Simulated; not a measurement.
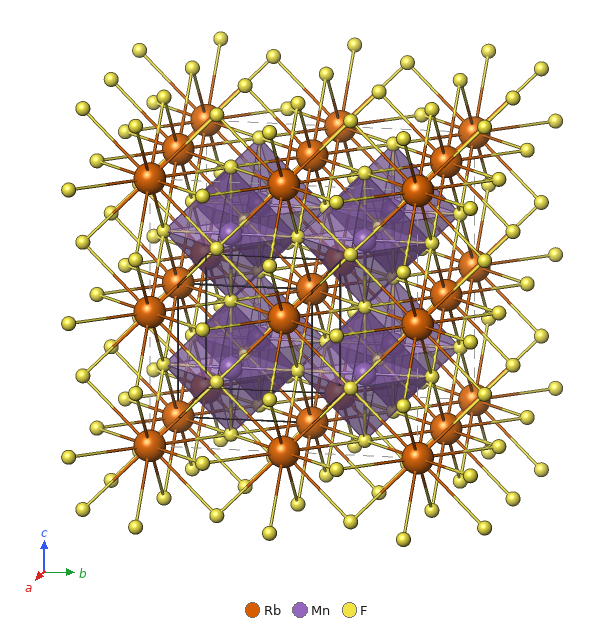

Drawn in the polyhedral manner and seen slightly off an axis. The solid frame is a single conventional unit cell within a 2×2×2 block. Some atoms of the next cells are drawn as well.

Size of the cell: a = 4.325 Å, b = 4.325 Å, c = 4.325 Å, α = 90.00°, β = 90.00°, γ = 90.00°.

Connected in the drawing: F–Mn up to 2.55 Å, F–Rb up to 3.60 Å (cut-off distances).

The composition is RbMnF3.

### Which of the 230 space groups is it?

Pm-3m (No. 221), with Rb on 1a, Mn on 1b and F on 3c.

### What lies around F?

Four Rb and two Mn in a distorted octahedral arrangement (about 3.1 Å to Rb, 2.2 Å to Mn).

### Does the bonding give isolated units, chains, sheets or a framework?

The bonds build a three-dimensional framework.

### How do the coordination polyhedra connect to each other, and what are they?

The polyhedra are MnF6 octahedra; they share corners.

It goes back to a structure listed in the Materials Project. Earlier steps of the study may have refined or changed the cell and positions. The program was used for an electronic-structure calculation on it.

Run time: the run behind this (5 atoms in its input, 2 SCF iterations) took 24 s of wall time on one thread of Intel Xeon Platinum 8259CL (Skylake/Cascade Lake), with a peak memory of 0.44 GiB. The host was shared, so the time is rough. The program was a development build.
